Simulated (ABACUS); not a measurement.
# Run report: W, band-structure run (part 1 of 2)

The run: band-structure run of W (Im-3m, 1 atom in the cell). Method and program: Kohn-Sham DFT of a periodic cell, LDA-PW92, PseudoDojo NC SR 0.4.1 LDA stringent, no spin polarisation (ABACUS 3.10.1).

The structure derives from an entry of the Crystallography Open Database.

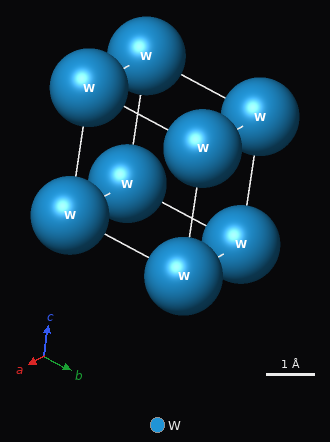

*The structure (spheres-only view of the cell of the calculation, seen slightly off an axis).*

Key numbers:

| quantity | value |
| --- | --- |
| outcome | converged |
| space group (tolerance 0.01 Å) | Im-3m (229) |
| electrons treated | 28 |
| free energy | −9298.3901 eV |
| Fermi energy of the self-consistent step | 28.345 eV |
| gap on the k-point mesh | none (metallic) |
| pressure | −8.44 GPa |
| largest force (length of the vector) | under 0.001 eV/Å |
| hardware | 4 threads of Intel Xeon @ 2.50GHz (Skylake/Cascade Lake), 16 GiB of memory available, shared host |

Notes:

Spin–orbit coupling is left out, which matters for W. The cell is under a tension of 8.4 GPa at this level, so it is not at its volume of zero pressure.

Input:
```
INPUT_PARAMETERS
suffix              W
calculation         scf
basis_type          pw
pseudo_dir          ./
symmetry            1
dft_functional      LDA_X+LDA_C_PW
ecutwfc             124
pseudo_rcut         10
nspin               1
nbands              24
ks_solver           dav
smearing_method     fd
smearing_sigma      0.00367493
scf_thr             1e-08
scf_nmax            100
mixing_type         broyden
mixing_beta         0.7
cal_force           1
cal_stress          1
out_chg             1
kpar                4
```

File STRU:
```
ATOMIC_SPECIES
W 183.8400 W.upf

LATTICE_CONSTANT
1.8897261246

LATTICE_VECTORS
-1.5823450000 1.5823450000 1.5823450000
1.5823450000 -1.5823450000 1.5823450000
1.5823450000 1.5823450000 -1.5823450000

ATOMIC_POSITIONS
Direct

W
0.0
1
0.0000000000 0.0000000000 0.0000000000 1 1 1
```

File KPT:
```
K_POINTS
0
Gamma
10 10 10 0 0 0
```

Run as:
```bash
OMP_NUM_THREADS=1 mpirun -np 4 abacus > log
```

What the program printed:
```
ABACUS v3.10.1

               Atomic-orbital Based Ab-initio Computation at UStc

 ------------------------------------------------------------------------------------

 READING GENERAL INFORMATION
                           global_out_dir = OUT.W/
                           global_in_card = INPUT
                               pseudo_dir = ./
                              orbital_dir =
                                    DSIZE = 4
                                    GSIZE = 1

 READING UNITCELL INFORMATION
                                    ntype = 1
                  lattice constant (Bohr) = 1.88973
              lattice constant (Angstrom) = 1

 READING ATOM TYPE 1
                               atom label = W
                      L=0, number of zeta = 1
                      L=1, number of zeta = 1
                      L=2, number of zeta = 1
             number of atom for this type = 1

                        TOTAL ATOM NUMBER = 1
DIRECT COORDINATES
    atom                   x                   y                   z     mag                  vx                  vy                  vz
taud_W1            0.0000000000        0.0000000000        0.0000000000  0.0000        0.0000000000        0.0000000000        0.0000000000

                          Volume (Bohr^3) = 106.945
                             Volume (A^3) = 15.8476

 Lattice vectors: (Cartesian coordinate: in unit of a_0)
             -1.58234            +1.58234            +1.58234
             +1.58234            -1.58234            +1.58234
             +1.58234            +1.58234            -1.58234
 Reciprocal vectors: (Cartesian coordinate: in unit of 2 pi/a_0)
                   +0           +0.315987           +0.315987
            +0.315987                  +0           +0.315987
            +0.315987           +0.315987                  +0
 The esolver type has been set to : ksdft_pw

                PAO radial cut off (Bohr) = 10

 Read in pseudopotential file is W.upf
                     pseudopotential type = NC
          exchange-correlation functional = SLAPWNOGXNOGC
                 nonlocal core correction = 1
                        valence electrons = 28
                                     lmax = 3
                           number of zeta = 5
                     number of projectors = 8
                           L of projector = 0
                           L of projector = 0
                           L of projector = 1
                           L of projector = 1
                           L of projector = 2
                           L of projector = 2
                           L of projector = 3
                           L of projector = 3
 XC functional updated to : LDA_X+LDA_C_PW
          exchange-correlation functional = LDA_X+LDA_C_PW
     initial pseudo atomic orbital number = 17

 SETUP THE ELECTRONS NUMBER
             electron number of element W = 28
       total electron number of element W = 28
            AUTOSET number of electrons:  = 28
                           occupied bands = 14
                                   NBANDS = 24
                                   NLOCAL = 9

%%%%%%%%%%%%%%%%%%%%%%%%%%%%%%%%%%%%%%%%%%%%%%%%%%%%%%%%%%%%%%%%%%%%%%%%%%%%%%%%%%%%%%%%%%%%%%%%%%%%%%%%%%
 Warning: the number of valence electrons in pseudopotential > 6 for W: [Xe] 4f14 5d4 6s2
 Pseudopotentials with additional electrons can yield (more) accurate outcomes, but may be less efficient.
 If you're confident that your chosen pseudopotential is appropriate, you can safely ignore this warning.
%%%%%%%%%%%%%%%%%%%%%%%%%%%%%%%%%%%%%%%%%%%%%%%%%%%%%%%%%%%%%%%%%%%%%%%%%%%%%%%%%%%%%%%%%%%%%%%%%%%%%%%%%%

 SETUP THE PLANE WAVE BASIS
 energy cutoff for charge/potential (unit:Ry) = 496
            fft grid for charge/potential = [ 40, 40, 40 ]
                        fft grid division = [ 1, 1, 1 ]
        big fft grid for charge/potential = [ 40, 40, 40 ]
                                     nbxx = 64000
                                     nrxx = 64000

 SETUP PLANE WAVES FOR CHARGE/POTENTIAL
                    number of plane waves = 19861
                         number of sticks = 1001

 PARALLEL PW FOR CHARGE/POTENTIAL
     PROC   COLUMNS(POT)             PW
        1           1001          19861
 --------------- sum -------------------
        1           1001          19861
                            number of |g| = 207
                                  max |g| = 44.532
                                  min |g| = 0

----------- Double Check Mixing Parameters Begin ------------
mixing_type: broyden
mixing_beta: 0.7
mixing_gg0: 1
mixing_gg0_min: 0.1
mixing_ndim: 8
----------- Double Check Mixing Parameters End ------------

 LATTICE VECTORS: (CARTESIAN COORDINATE: IN UNIT OF A0)
             -1.58234            +1.58234            +1.58234
             +1.58234            -1.58234            +1.58234
             +1.58234            +1.58234            -1.58234
                       right hand lattice = 1
                                   NORM_A = 2.7407
                                   NORM_B = 2.7407
                                   NORM_C = 2.7407
                           ALPHA (DEGREE) = 109.471
                           BETA  (DEGREE) = 109.471
                           GAMMA (DEGREE) = 109.471

 The lattice vectors have been changed (STRU_SIMPLE.cif)

(for optimal symmetric configuration:)
                             BRAVAIS TYPE = 2
                     BRAVAIS LATTICE NAME = 02. Cubic I (body-centered)
                                    ibrav = 2
                                    IBRAV = 2
                                  BRAVAIS = BODY CENTERED CUBIC
                       LATTICE CONSTANT A = 3.16469
Original cell was already a primitive cell.
                        ROTATION MATRICES = 48
              PURE POINT GROUP OPERATIONS = 48
                   SPACE GROUP OPERATIONS = 48
                              POINT GROUP = O_h
               POINT GROUP IN SPACE GROUP = O_h

 SETUP K-POINTS
                                    nspin = 1
                   Input type of k points = Monkhorst-Pack(Gamma)
                                   nkstot = 1000
                       right hand lattice = 1
(for reciprocal lattice: )
                             BRAVAIS TYPE = 3
                     BRAVAIS LATTICE NAME = 03. Cubic F (face-centered)
                                    ibrav = 3
                       right hand lattice = 1
(for k-lattice: )
                             BRAVAIS TYPE = 3
                     BRAVAIS LATTICE NAME = 03. Cubic F (face-centered)
                                    ibrav = 3
                       right hand lattice = 1
                        ROTATION MATRICES = 48
                               nkstot_ibz = 47
K-POINTS REDUCTION ACCORDING TO SYMMETRY
     IBZ    DIRECT_X    DIRECT_Y    DIRECT_Z  WEIGHT  ibz2bz
       1  0.00000000  0.00000000  0.00000000  0.0010       0
       2 -0.10000000  0.10000000  0.00000000  0.0120       1
       3 -0.20000000  0.20000000  0.00000000  0.0120       2
       4 -0.30000000  0.30000000  0.00000000  0.0120       3
       5 -0.40000000  0.40000000  0.00000000  0.0120       4
       6  0.50000000  0.50000000  0.00000000  0.0060       5
       7  0.10000000  0.10000000 -0.20000000  0.0240      11
       8 -0.10000000 -0.20000000  0.30000000  0.0480      12
       9 -0.40000000  0.30000000  0.10000000  0.0480      13
      10  0.50000000  0.40000000  0.10000000  0.0480      14
      11 -0.20000000 -0.20000000  0.40000000  0.0240      22
      12  0.50000000  0.30000000  0.20000000  0.0480      23
      13  0.40000000  0.40000000  0.20000000  0.0240      24
      14  0.40000000  0.30000000  0.30000000  0.0240      33
      15 -0.10000000 -0.10000000  0.30000000  0.0080     111
      16 -0.10000000 -0.20000000  0.40000000  0.0240     112
      17  0.50000000  0.30000000  0.10000000  0.0240     113
      18  0.40000000  0.40000000  0.10000000  0.0120     114
      19 -0.10000000  0.10000000  0.10000000  0.0060     119
      20  0.50000000  0.20000000  0.20000000  0.0240     122
      21  0.40000000  0.30000000  0.20000000  0.0480     123
      22 -0.20000000  0.20000000  0.10000000  0.0240     128
      23  0.30000000  0.30000000  0.30000000  0.0080     133
      24 -0.30000000  0.30000000  0.10000000  0.0240     137
      25 -0.30000000  0.20000000  0.20000000  0.0240     138
      26 -0.40000000  0.40000000  0.10000000  0.0240     146
      27 -0.40000000  0.30000000  0.20000000  0.0480     147
      28  0.50000000  0.50000000  0.10000000  0.0120     155
      29  0.50000000  0.40000000  0.20000000  0.0480     156
      30  0.50000000  0.30000000  0.30000000  0.0240     157
[... 17 further k points ...]

                               nkstot now = 47
[... K-POINTS DIRECT COORDINATES: 47 rows ...]

           k-point number in this process = 12
       minimum distributed K point number = 11
[... stars of the k points ...]

[... K-POINTS CARTESIAN COORDINATES: 12 rows ...]

[... K-POINTS DIRECT COORDINATES: 12 rows ...]

 SETUP PLANE WAVES FOR WAVE FUNCTIONS
     energy cutoff for wavefunc (unit:Ry) = 124
              fft grid for wave functions = [ 40, 40, 40 ]
                    number of plane waves = 3463
                         number of sticks = 311

 PARALLEL PW FOR WAVE FUNCTIONS
     PROC   COLUMNS(POT)             PW
        1            311           3463
 --------------- sum -------------------
        1            311           3463

 SETUP NONLOCAL PSEUDOPOTENTIALS IN PLANE WAVE BASIS
 W non-local projectors:
 projector 1 L=0
 projector 2 L=0
 projector 3 L=1
 projector 4 L=1
 projector 5 L=2
 projector 6 L=2
 projector 7 L=3
 projector 8 L=3
      TOTAL NUMBER OF NONLOCAL PROJECTORS = 32

 Init Non-Local PseudoPotential table :
 Init Non-Local-Pseudopotential done.

                                     npwx = 2500

 Make real space PAO into reciprocal space.
       max mesh points in Pseudopotential = 1001
     dq(describe PAO in reciprocal space) = 0.01
                                    max q = 1341

 number of pseudo atomic orbitals for W is 5
WARNING: norm of atomic wavefunction # 4 of atomic type W is 0.999985, renormalized
WARNING: norm of atomic wavefunction # 5 of atomic type W is 0.999926, renormalized

 -------------------------------------------
 SELF-CONSISTENT
 -------------------------------------------
                                 init_chg = atomic

 PW ALGORITHM --------------- ION=   1  ELEC=   1--------------------------------
 Notice: Threshold on eigenvalues was too large.
 hsover_error=0.28 > DRHO=0.0397676
 Origin diag ethr = 0.01
 New diag ethr = 0.000142027

 Density error is 0.0401914795207
                          Error Threshold = 0.000142027125781
----------------------------------------------------------
     Energy           Rydberg                 eV
----------------------------------------------------------
 E_KohnSham     -683.4106055863      -9298.2783096041
 E_Harris       -687.5589876863      -9354.7199436457
 E_Fermi        2.1168717074         28.8015171559
----------------------------------------------------------

 PW ALGORITHM --------------- ION=   1  ELEC=   2--------------------------------

 Density error is 0.00165599273257
                          Error Threshold = 0.000143540998288
----------------------------------------------------------
     Energy           Rydberg                 eV
```
